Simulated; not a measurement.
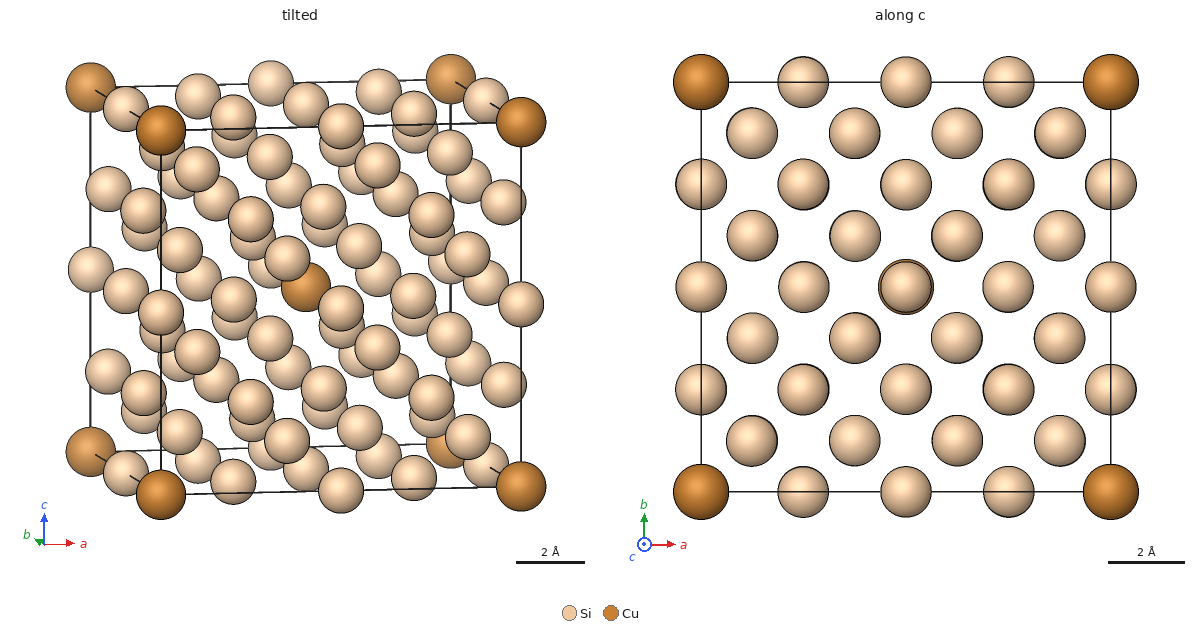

The image is a spheres-only drawing of a crystal, viewed slightly off an axis and along the c axis. The outline marks the drawn cell (a repeat of the simulation cell). Cell: a = 10.868 Å, b = 10.868 Å, c = 10.868 Å, α = 90.00°, β = 90.00°, γ = 90.00°.

State composition, symmetry and coordination.

- The solid is CuSi$_{31}$.
- Within 0.01 Å the space group is I-43m (No. 217), body-centred cubic.
- One cell contains 2 Cu, 62 Si, 64 atoms in all.
- Cu is coordinated by four Si in a tetrahedral arrangement at about 2.3 Å.

The cell started as a structure listed in the Materials Project, repeated into a supercell with a point defect put in. The atoms were relaxed in a fixed cell with DFT PBEsol, scalar-relativistic, plane waves, PAW.

The PBEsol relaxation behind this (32 atoms in its input) took 2.8 min (wall time) on 4 threads of Intel Xeon Platinum 8259CL (Skylake/Cascade Lake), with a peak memory of 2.6 GiB. The host was shared, so the time is rough. The program was a development build.
